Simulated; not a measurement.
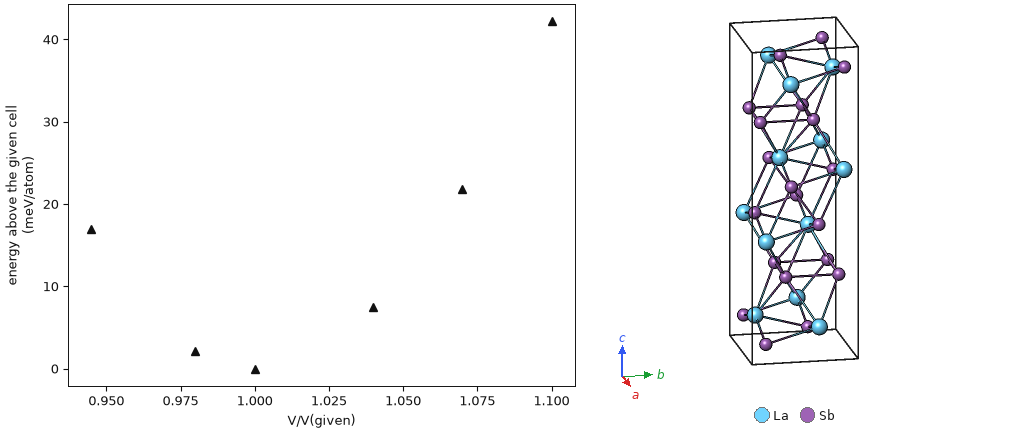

Plotted: energy above the given cell against V/V(given) for LaSb₂, space group Cmce (No. 64). The conventional cell is drawn beside the plot.

The given structure:
```
La Sb
1.0
     3.18323   -3.12624    0.00000
     3.18323    3.12624    0.00000
     0.00000    0.00000   18.72160
La Sb
4 8
Direct
  0.63436 0.36564 0.89067
  0.36564 0.63436 0.10933
  0.86564 0.13436 0.39067
  0.13436 0.86564 0.60933
  0.62966 0.37034 0.56272
  0.37034 0.62966 0.43728
  0.87034 0.12966 0.06272
  0.12966 0.87034 0.93728
  0.61964 0.88036 0.75000
  0.88036 0.61964 0.25000
  0.38036 0.11964 0.25000
  0.11964 0.38036 0.75000
```

Calculation: plane-wave density functional theory, PAW datasets, Gaussian smearing 0.05 eV: equation of state, the given cell scaled in volume with shape and atoms relaxed at each volume; third-order Birch-Murnaghan fit. Level: PBE, no spin polarisation.

| setting | value |
| --- | --- |
| PAW set | soft_2 |
| wave cutoff | 420 eV |
| k mesh | 6×6×2 |

V(given) is 31.05 Å³/atom.

The points at V/V(given) 0.960 and 1.020 are left out of the plot. What values does the calculation give there?

```tsv
V/V(given)	energy above the given cell (meV/atom)
0.960	8.72
1.020	1.94
```

Wall time of the runs with 12 atoms in the input, where recorded: PBE fixed-volume relaxation (7 runs), 33 to 50 s each; PBE single point, 46 s. They ran on 4 threads of Intel Xeon 6975P-C (Granite Rapids). This isn't a like-for-like benchmark. The hosts were shared, so the times are rough. The program was a development build.
